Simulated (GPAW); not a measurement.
System: Te₂Pt (space group P-3m1).

Method: PAW DFT in plane waves, on a grid or in atomic orbitals, no spin polarisation; energies at scaled volumes of the given cell, shape and fractions fixed, counted from the fit's minimum, third-order Birch-Murnaghan fit (GPAW 26.7.0). All runs: no spin polarisation.

k mesh 6×6×4; occupations Fermi–Dirac; smearing width 0.05 eV; wave cutoff 600 eV.

Settings that differ: PBEsol: potentials PAW-data-sets-made-by gpaw-setup-for-the-functional; LDA: potentials GPAW-PAW-data-sets-(gpaw-data-1.2.1).

What does the calculation give for the energy against volume, with one curve for each functional? The cases: PBEsol; LDA.

The fitted equilibrium volumes, smallest first, are LDA 24.332, PBEsol 24.837 Å³/atom. The fitted bulk moduli, smallest first, are PBEsol 105.4, LDA 111.8 GPa.

PBEsol:
```csv
volume (Å³/atom),energy (meV/atom)
22.69,72.90
23.18,41.93
23.66,20.23
24.14,6.76
24.63,0.60
25.11,0.95
25.59,7.10
```

LDA:
```csv
volume (Å³/atom),energy (meV/atom)
22.69,44.23
23.18,21.09
23.66,6.86
24.14,0.53
24.63,1.20
25.11,8.11
25.59,20.56
```

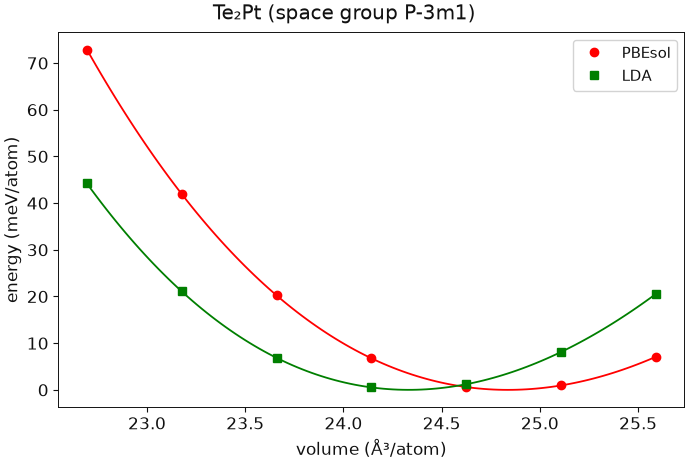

Keep in mind: spin-orbit coupling left out, heavy elements; the atomic fractions, and in a volume scan the shape, are frozen while scaling, which makes layered, chain and framework solids too stiff.

Wall-clock times with 3 atoms in the input: LDA equation of state, 2.9 min; PBEsol equation of state, 3.1 min. They ran on one thread of Arm Neoverse V2. This isn't a like-for-like benchmark. The hosts were shared with other jobs.
